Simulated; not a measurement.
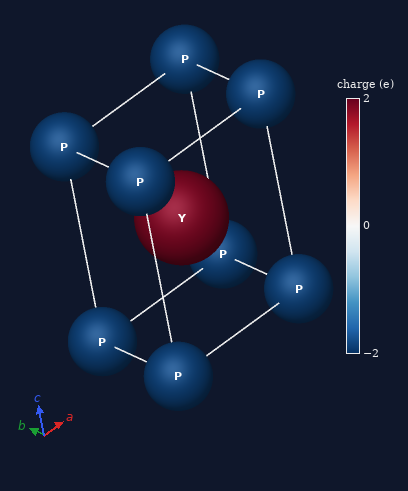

Shown here is a spheres-only view of the crystal, taken slightly off an axis. The frame is the simulation cell; atoms at its boundary are shown with their periodic copies. The atoms of this YP cell are coloured by their Bader charge.

Setup: DFT, PAW plane waves, r2SCAN; 500 eV cutoff, Brillouin-zone sampling on a 10×10×10 mesh, Fermi-Dirac smearing of 0.1 eV, no spin polarisation.

Which way does the charge move?

Answer. Most positive: Y; most negative: P. Charges: about Y +1.9 e; P -1.9 e.

Provenance: a structure as deposited in the Crystallography Open Database, scaled to 102.5 % of the listed volume; not relaxed. A calculation with the program used it as input.

Time and hardware: the run behind this (2 atoms in its input) needed 18 s of wall time on one thread (processor not recorded). The program was a development build.
